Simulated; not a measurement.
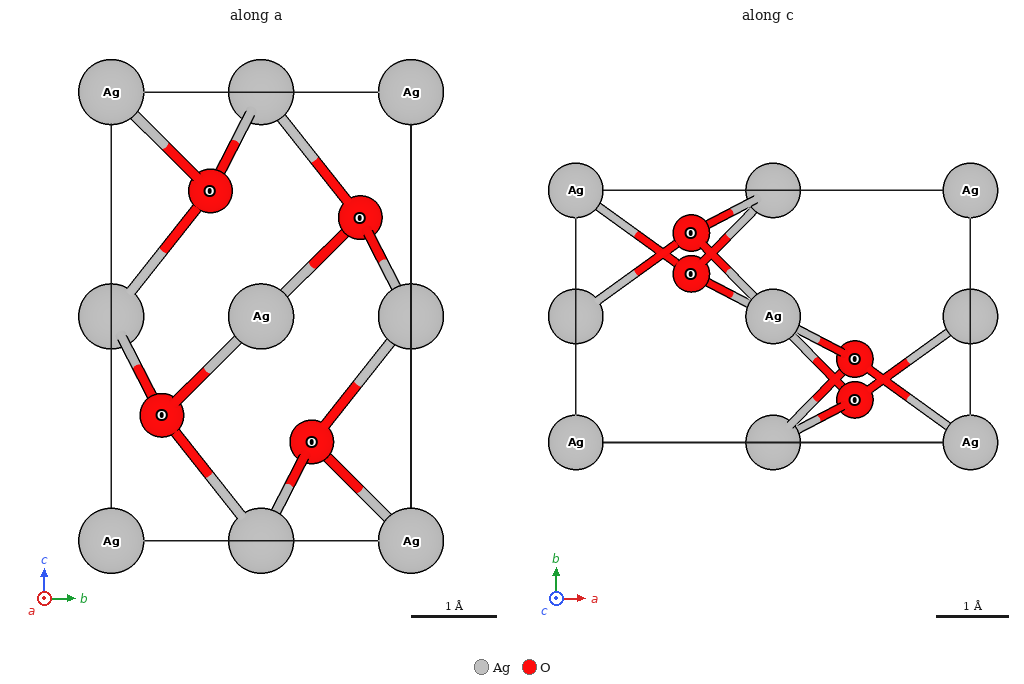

A ball-and-stick rendering, viewed along the a axis and along the c axis. The parallelepiped is the simulation cell.

The input:
```yaml
crystal:
  lattice:
    - [5.7857233367, 0.0, 0.017394188]
    - [0.0, 3.5351070142, 0.0]
    - [-1.6262812933, 0.0, 5.2867481673]
  atoms:
    - { symbol: Ag, position: [0.0, 0.5, 0.5] }
    - { symbol: Ag, position: [0.0, 0.0, 0.0] }
    - { symbol: Ag, position: [0.5, 0.5, 0.0] }
    - { symbol: Ag, position: [0.5, 0.0, 0.5] }
    - { symbol: O, position: [0.7071846442, 0.1690039473, 0.2796838165] }
    - { symbol: O, position: [0.2928153558, 0.6690039473, 0.2203161835] }
    - { symbol: O, position: [0.2928153558, 0.8309960527, 0.7203161835] }
    - { symbol: O, position: [0.7071846442, 0.3309960527, 0.7796838165] }
kpoints:
  mp_grid: { grid: [6, 8, 6] }
  band_path:
    path:
      - [0.0, 0.0, 0.0]
      - [-8.049528073906e-35, 0.5, -4.030658343681e-18]
      - [2.198621758467e-19, 0.5, 0.5]
      - [2.198621758467e-19, -7.344573999173e-35, 0.5]
      - [0.0, 0.0, 0.0]
      - [-0.5, -2.915871084632e-19, 0.5]
      - [-0.5, 0.5, 0.5]
      - [-8.049528073906e-35, 0.5, -4.030658343681e-18]
      - [-0.5, 0.5, 2.461553378553e-17]
      - [-0.5, -2.915871084632e-19, 2.461553378553e-17]
      - [0.0, 0.0, 0.0]
    npoints: 10
hamiltonian:
  xc: pbe
scf:
  occupations: { method: fermi_dirac, width: 0.02 }
  n_extra_bands: 6
output:
  forces: true
  stress: true
  eigenvalues: true
```
Run as:
```sh
dft run input.yaml --threads 2 --pin off --max-ram 29491MiB --backend cpu --events-out ev --progress --plain --runs-dir out
```

All computed values are from DFT, PBE, plane waves, PAW. Settings: a kinetic-energy cutoff of 420 eV, a 6×8×6 sampling of the Brillouin zone, Fermi-Dirac smearing of 0.02 eV, no spin polarisation.

Does it come out as a metal, or with a gap?

A semiconductor at this level, with a gap of 0.11 eV, indirect; the smallest direct gap is 0.39 eV.

What is the pressure at this volume?

The computed pressure is 4.8 GPa (compressed: it would expand).

Starting structure: a structure listed in the Materials Project. Earlier steps of the study may have refined or changed the cell and positions. A calculation with the program used it as input.

At this level of theory the cell isn't at rest (compressed, at 5 GPa), so its distances can differ from those at equilibrium, the more so the softer the solid.

The PBE band structure behind this (8 atoms in its input) took 16 s of wall time on 2 threads of AMD EPYC 7R13 (Zen 3), with a peak memory of 0.8 GiB. The host was shared with other jobs. The program was a development build.
